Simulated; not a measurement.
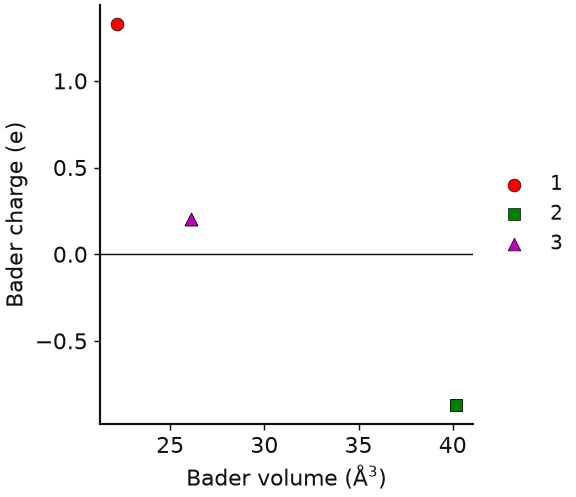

Bader charges of the atoms (positive: electrons lost), against the volumes of their basins.

System: SrCd$_{2}$Sb$_{2}$, space group P-3m1 (No. 164), 5 atoms in the cell, a database entry, rescaled.

Level of theory: DFT with LDA, PAW plane waves, no spin polarisation, 8×8×5 k mesh, Fermi-Dirac smearing of 0.1 eV.

Which number is which element?

Answer. 1 is Sr; 2 is Sb; 3 is Cd. The Bader charges are Sr +1.33 e, Cd +0.20 e and Sb −0.87 e.

Timing: the run behind this (5 atoms in its input) needed 79 s on one thread (processor not recorded). The program was a development build.
